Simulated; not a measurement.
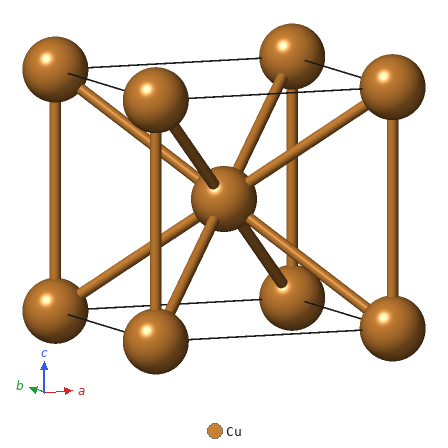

System: Cu, space group I4/mmm (No. 139). The picture shows the cell.

Structure:
```yaml
crystal:
  lattice:
    - [2.89538, 0.00000, 0.00000]
    - [0.00000, 2.89538, 0.00000]
    - [0.00000, 0.00000, 2.73863]
  atoms:
    - { symbol: Cu, position: [0.00000, 0.00000, 0.00000] }
    - { symbol: Cu, position: [0.50000, 0.50000, 0.50000] }
```

One of the inputs:
```
crystal:
  lattice:
    - [2.8953822153, 0.0, 0.0]
    - [0.0, 2.8953822153, 0.0]
    - [0.0, 0.0, 2.7386280485]
  atoms:
    - { symbol: Cu, position: [0.0, 0.0, 0.0] }
    - { symbol: Cu, position: [0.5, 0.5, 0.5] }
basis:
  ecutwfc: 500
kpoints:
  mp_grid: { grid: [18, 18, 18] }
hamiltonian:
  xc: r2scan
scf:
  occupations: { method: gaussian, width: 0.1 }
output:
  forces: true
  stress: true
  eigenvalues: true
```

Launched with:
```bash
dft run input.yaml --threads 1 --pin off --max-ram 2560MiB --backend cpu --events-out ev --progress --plain --runs-dir out
```

How it was computed, with an electronic-structure code: energy, stress and cell of a relaxed crystal along a series of strains, atoms and what the cell freedom names relaxed within the symmetry; plane waves with PAW datasets, Γ-centred k mesh; energies extrapolated to zero smearing. Level: r2SCAN, no spin polarisation.

| setting | value |
| --- | --- |
| wave cutoff | 500 eV |
| k mesh | 18×18×18 |
| occupations | Gaussian |
| smearing width | 0.1 eV |
| strain kind | biaxial in the ab plane |
| cell freedom | length and tilt of c free |

Predict the energy change and volume change against strain. The strain takes the values −3, −2, −1, 0, 1, 2, 3 %.

The energy change is −0.46 meV/atom at strain −3 % and 3.87 meV/atom at 3 %; the lowest computed point is at strain −3 % (−0.46 meV/atom), at the edge of the range, so the minimum may lie beyond it. The volume change goes from 0.34 % at strain −3 % to 1.49 % at 3 %, not monotonically, with a low of −0.10 % at −1 %. The solid is metallic at every point.

```tsv
strain (%)	energy change (meV/atom)	volume change (%)
-3	-0.46	0.34
-2	0.69	0.07
-1	0.35	-0.10
0	0.00	0.00
1	0.13	0.22
2	1.08	0.64
3	3.87	1.49
```

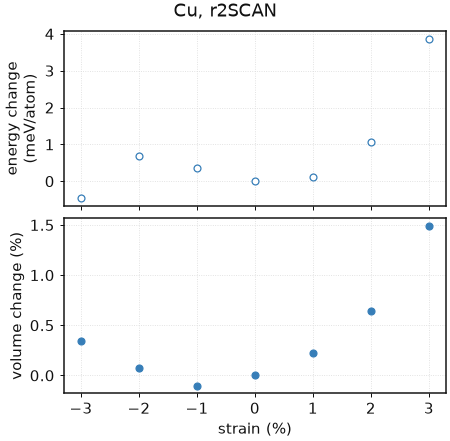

Note: stress is not monotonic along the series.

Wall time of the runs with 2 atoms in the input: r2SCAN single point, 33 s; r2SCAN cell relaxation (6 runs), 2.7 to 4.8 min each. They ran on one thread of Intel Xeon Platinum 8488C (Sapphire Rapids). Each time covers all that its run computed. The hosts were shared with other jobs. The program was a development build.
